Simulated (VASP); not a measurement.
```yaml
crystal:
  lattice:
    - [2.74397, 0.00000, 0.00000]
    - [-1.37198, 2.37634, 0.00000]
    - [0.00000, 0.00000, 6.34407]
  atoms:
    - { symbol: Rh, position: [0.33333, 0.66667, 0.66667] }
    - { symbol: Rh, position: [0.00000, 0.00000, 0.00000] }
    - { symbol: Rh, position: [0.66667, 0.33333, 0.33333] }
```

Space group R-3m; computed pressure about −5 GPa in this cell.

These are results of Kohn-Sham DFT of a periodic cell, PBEsol, VASP PAW PBE potentials, recommended in VASP, not measurements.

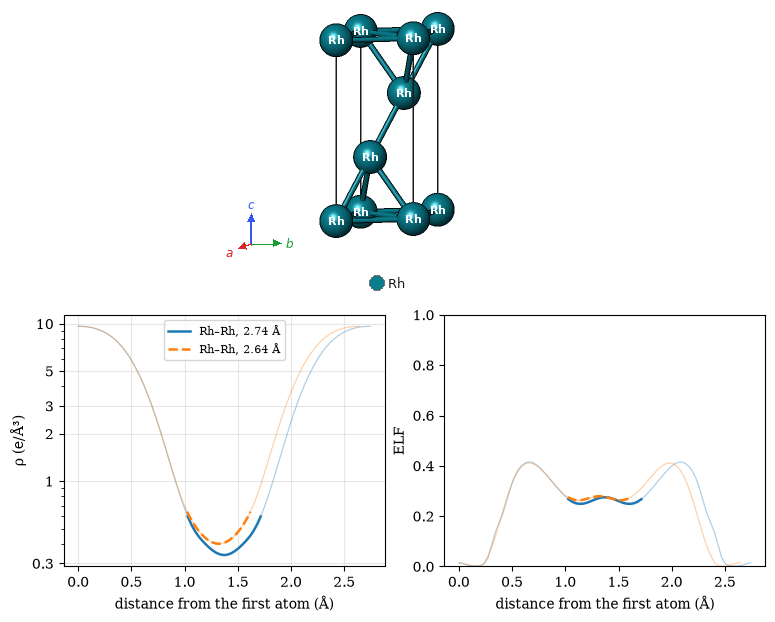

Rh. Valence pseudo-density and ELF along straight lines between neighbouring atoms. Thin, pale parts lie inside the atomic spheres. The structure is drawn too.

The density is the valence pseudo-density of a PAW calculation; it isn't the true density close to the nuclei.

Q: Compare the contacts.

A: Rh–Rh (2.74 Å): the density is about 0.34 e/Å³ at the midpoint; the ELF is about 0.30 at the midpoint; no shared electron pair shows on this line.
Rh–Rh (2.64 Å): ρ at the midpoint is about 0.4 e/Å³; the ELF is about 0.30 at the midpoint; no localised pair shows between them.

Cost: the PBEsol single point behind this needed 2.4 min of wall time on one MPI rank of Intel Xeon Platinum 8488C (Sapphire Rapids). Launch command: `mpirun -np 1 vasp_std > vasp.out`. The host was shared with other jobs, which can slow a run.
